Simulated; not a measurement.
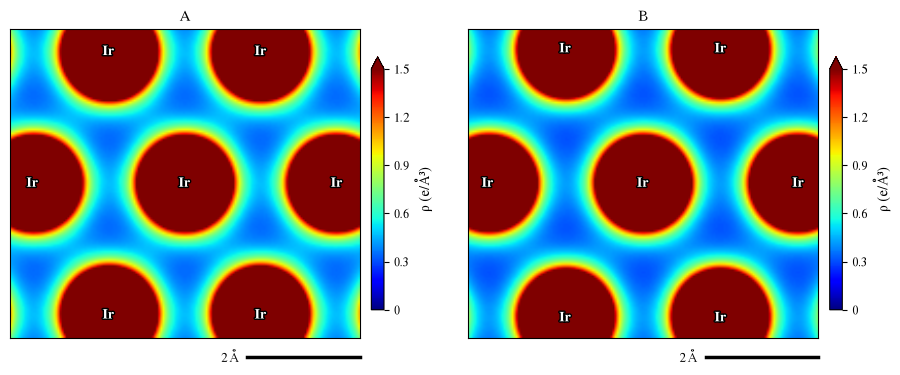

Ir. The valence charge density (pseudo) of two cells that differ in size, on the (001) plane of each (indices in the axes of the calculation cell), at one length scale and on one colour scale; one has 13.7 and the other 14.6 Å³ an atom.

The calculation used an electronic-structure code, Kohn-Sham DFT of a periodic cell, PBE0, built-in PAW.

In a PAW calculation such maps are meaningful between the atoms, not at the nuclei.

### Which panel shows the smaller cell, and what does the compression change?

Panel A is the smaller cell, by 6 % in volume. From the larger cell to the smaller, one Ir–Ir contact goes from 2.75 to 2.70 Å, and the density at its midpoint from 0.42 to 0.47 e/Å³; the pressure goes from −15 to 8 GPa.

Of two timed runs behind this (PBE0 single point; inputs of 2 atoms), the shorter needed 6.7 s of wall time and the longer 7.1 s, on 2 threads of AMD EPYC 9R45 (Zen 5). The hosts were shared, and the program was a development build.
